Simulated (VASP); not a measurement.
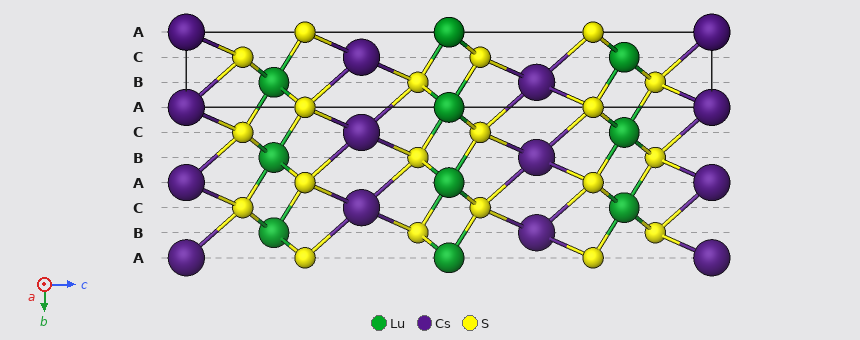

The picture looks along a close-packed row of the hexagonal mesh; c points to the right. The dashed lines mark the three columns A (0, 0), B (1/3, 2/3) and C (2/3, 1/3). The sequence starts with the first layer at or above the cell's origin.

CsLuS₂ (space group R-3m, No. 166). Coordinates: a cell listed in the Materials Project, as set up for an electronic-structure calculation.

Q: Read off the stacking sequence over one period.

A: Cs(A) – S(C) – Lu(B) – S(A) – Cs(C) – S(B) – Lu(A) – S(C) – Cs(B) – S(A) – Lu(C) – S(B) (twelve layers in 24.14 Å).

Q: How are the S layers alone stacked?

A: S layers alone: CABCAB, the cubic type.

Q: Which positions between or in the S layers do the other atoms fill?

A: Lu: three octahedral sites; Cs: three octahedral sites, counted in one hexagonal cell.

Q: What short polytype symbol fits?

A: Polytype symbol O3, Delmas's symbol (site of Cs and number of slabs in the repeat).

Heights of the layers:

```csv
layer,atoms (column),height (Å),to next (Å)
1,Cs(A),0.00,2.59
2,S(C),2.59,1.43
3,Lu(B),4.02,1.43
4,S(A),5.45,2.59
5,Cs(C),8.05,2.59
6,S(B),10.64,1.43
7,Lu(A),12.07,1.43
8,S(C),13.50,2.59
9,Cs(B),16.09,2.59
10,S(A),18.68,1.43
11,Lu(C),20.11,1.43
12,S(B),21.54,2.59
```

The PBE single point behind this (4 atoms in its input) took 11 min of wall time on one MPI rank of AMD EPYC 9R45 (Zen 5). Command: `mpirun -np 1 vasp_std > vasp.out`. The host was shared with other jobs, which can slow a run.
